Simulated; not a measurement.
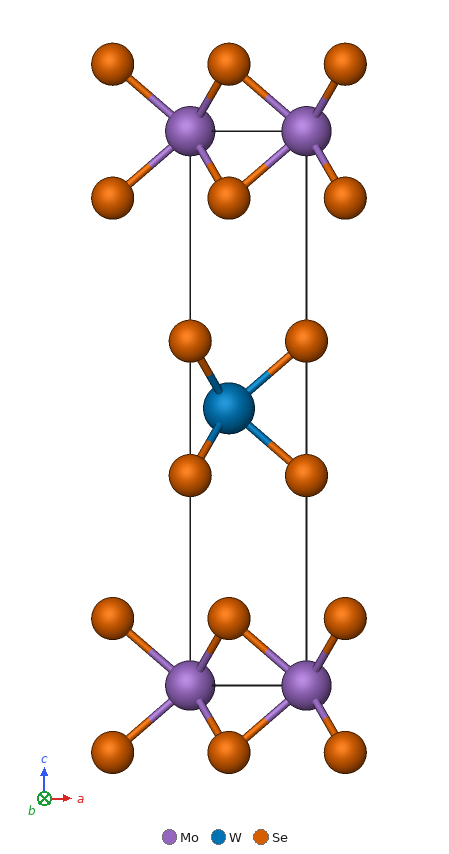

An orthographic ball-and-stick view of the structure, along the b axis. The conventional unit cell is drawn as a box. Some neighbours outside the box are added.

Unit-cell dimensions: a = 3.32 Å, b = 3.32 Å, c = 13.70 Å, α = 90.00°, β = 90.00°, γ = 120.00°.

Pairs joined by sticks: Mo–Se up to 3.19 Å, Se–W up to 3.19 Å (cut-off distances).

The composition is MoWSe4.

What are the neighbours of Mo?

Six Se in a trigonal prismatic arrangement at about 2.5 Å. Some metal-metal contacts may not be counted.

To which atoms is each W bonded?

Each W has six Se in a trigonal prismatic arrangement at about 2.5 Å. Some metal-metal contacts may not be counted.

What is the topology of the bonding, in broad terms?

The contacts within bonding distance build MoSe2 and WSe2 layers parallel to (001).

It goes back to a structure listed in the Materials Project. Earlier steps of the study may have refined or changed the cell and positions. It was run through an electronic-structure code as a DFT input.

Timing: the r2SCAN single point behind this (6 atoms in its input) took 3 min of wall time on one thread (processor not recorded). The program was a development build.
